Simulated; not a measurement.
```
Ir
1.0
     2.67286    0.00000    0.00000
    -1.33643    2.31476    0.00000
     0.00000    0.00000    6.67815
Ir
3
Cartesian
  0.0000 1.5432 4.4521
  0.0000 0.0000 0.0000
  1.3364 0.7716 2.2260
```

Space group R-3m; changed on purpose from its base cell (band edges of the strained film's bulk); computed pressure about 8 GPa in this cell; computed without spin polarisation.

Computed with DFT PBEsol, scalar-relativistic, plane waves, PAW.

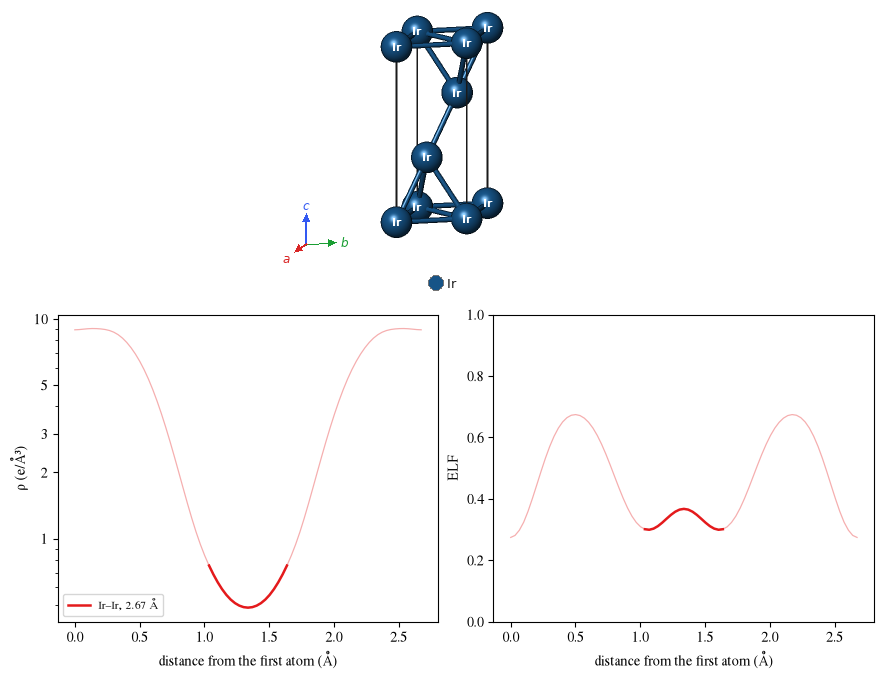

Ir. Valence pseudo-density and electron localisation function along straight lines between neighbouring atoms. Thin, pale parts lie inside the atomic spheres. The structure is drawn too.

In a PAW calculation such maps are meaningful between the atoms, not at the nuclei.

Q: What can be read from the curves?

A: Ir–Ir (2.67 Å): ρ is about 0.48 e/Å³ halfway; the ELF is about 0.35 at the midpoint.

The PBEsol single point behind this needed 2 s (wall time) on 2 threads (processor not recorded). The command was `dft run input.yaml --threads 2 --pin off --max-ram 6144MiB --backend cpu --events-out ev --progress --plain --runs-dir out`. The program was a development build.
